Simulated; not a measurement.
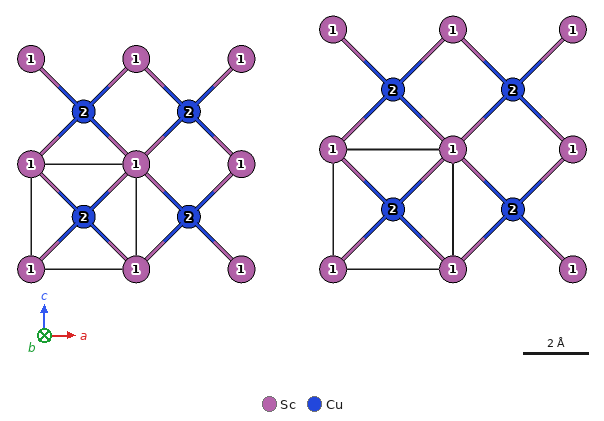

Two geometries of solid ScCu (a generated structure, set up in Pm-3m) (coarse preliminary run), drawn at one scale. One is the start of a relaxation, the other its converged end. Style: ball-and-stick. Shown: the cell of the calculation, repeated 2 × 1 × 2 with one cell outlined, along the b axis.

Theory: DFT PBE, scalar-relativistic, plane waves, PAW. (plane-wave cutoff 420 eV; k-point mesh 6 × 6 × 6; occupations gaussian; smearing width 0.1 eV; no spin polarisation; cell and atoms relaxed; force threshold 0.05 eV/Å; at most 60 steps)

> Which one is relaxed?

The left one is the relaxed one. Case: Ca → Sc, Zn → Cu on all its sites, cell and atoms relaxed. The atoms keep their places relative to the cell (all moves are under 0.005 Å). Cell: a = b = c 3.716 → 3.261 Å (−12.3 %). Volume −32.5 %. Among the contacts that change: Sc1–Sc1 3.716 → 3.261 Å, Sc1–Cu2 3.219 → 2.824 Å. The space group stays Pm-3m (No. 221). The energy falls by 1.095 eV per cell of the calculation in 4 accepted moves (5 points after the start). All forces vanish by symmetry, so only the cell relaxes. The pressure goes from −14.82 to −0.02 GPa. The SCF was repeated once at an unchanged geometry on a basis and grid sized afresh for the cell, which shifted the energy by 2.9 meV per cell of the calculation at most.

Run time: the PBE cell relaxation behind this (2 atoms in its input) took 16 s of wall time on one thread (processor not recorded). Command: `dft run input.yaml --threads 1 --pin off --max-ram 1331MiB --backend cpu --events-out ev --progress --plain --runs-dir out`. The program was a development build.
